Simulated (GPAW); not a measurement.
System: CdI2-type SnS2, space group P-3m1, 3 atoms in the cell.

```cif
data_structure
_symmetry_space_group_name_H-M 'P 1'
_symmetry_Int_Tables_number 1
_cell_length_a 3.6390
_cell_length_b 3.6390
_cell_length_c 5.8680
_cell_angle_alpha 90.000
_cell_angle_beta 90.000
_cell_angle_gamma 120.000
_cell_volume 67.30
loop_
_atom_site_label
_atom_site_type_symbol
_atom_site_fract_x
_atom_site_fract_y
_atom_site_fract_z
_atom_site_occupancy
Sn1 Sn 0.00000 0.00000 0.00000 1
S1 S 0.66667 0.33333 0.75000 1
S2 S 0.33333 0.66667 0.25000 1
```

Method: PBE, PAW data sets generated in the run's folder for this functional, no spin polarisation, no spin-orbit coupling, 6×6×3 k mesh, 600 eV cutoff, Fermi-Dirac smearing of 0.05 eV (GPAW 26.7.0).

What will the band structure look like? The path is Γ–M–K–Γ–A–L–H–A|L–M|K–H.

A semiconductor. The gap along this path is 1.43 eV and indirect, from the valence-band top between K and Γ to the conduction-band bottom between L and M; the smallest direct gap is 1.95 eV, between L and M. At L the lowest conduction band lies only 0.07 eV higher. At Γ the top valence band lies only 0.01 eV lower. The top valence band spans 1.4 eV and the lowest conduction band 1.7 eV. The direct gaps are 3.48 eV at K, 3.45 eV at H and 3.38 eV at A.

Spin-orbit coupling is left out, which matters for Sn. LDA, GGA and most meta-GGA functionals understate gaps. The cell is at 4 GPa in this functional.

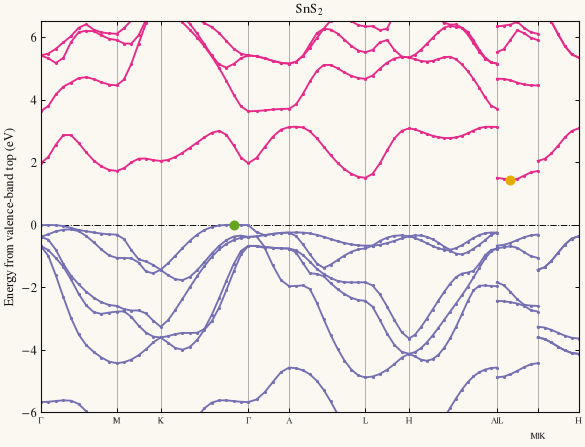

Band structure. Energies are counted from the top of the valence band.

Cost: the PBE band structure behind this (3 atoms in its input) took 45 s of wall time on one thread of AMD EPYC 9R14 (Zen 4). The host was shared with other jobs.
